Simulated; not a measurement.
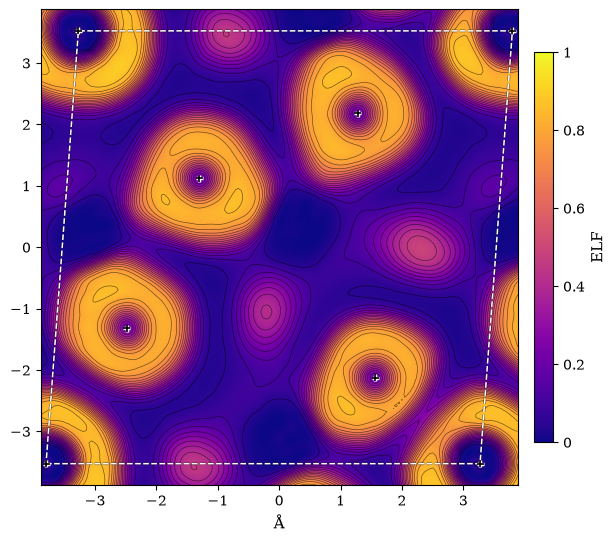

The ELF on a plane through atoms (crosses mark nuclei in the plane).

Theory: DFT PBE, scalar-relativistic, plane waves, PAW.

Candidates:
A. HfO$_{2}$, a = 6.78 Å, b = 7.33 Å, c = 7.33 Å, α = 90.57°, β = 116.24°, γ = 116.24°. Space group P2₁/c; a cell that goes back to a database of computed crystals (as listed there, or changed since), not necessarily the ambient phase.
B. BaAl$_{15}$O$_{24}$ (cell with a defect), a = 7.07 Å, b = 7.07 Å, c = 7.07 Å, α = 85.73°, β = 85.73°, γ = 85.73°. Spin-polarised.
C. LaSn$_{7}$O$_{16}$ (cell with a defect), a = 6.83 Å, b = 6.83 Å, c = 8.08 Å, α = 115.00°, β = 115.00°, γ = 90.00°. The program warned that a starting moment wasn't kept; spin-polarised.

Which system is this?

Answer. Candidate B: BaAl$_{15}$O$_{24}$ on the (001) plane of the calculation cell, which holds Ba and O. Ba–O (2.21 Å): the ELF is about 0.35 at the midpoint: no shared electron pair shows on this line.

Wall-clock times: PBE single point (24 atoms), 3.6 s; PBE relaxation (2 runs, 24 to 40 atoms), 44 to 74 s each. They ran on 8 threads of Arm Neoverse V1 or Arm Neoverse V2. The times give a sense of scale, and aren't a controlled comparison. The hosts were shared, so the times are rough. The program was a development build.
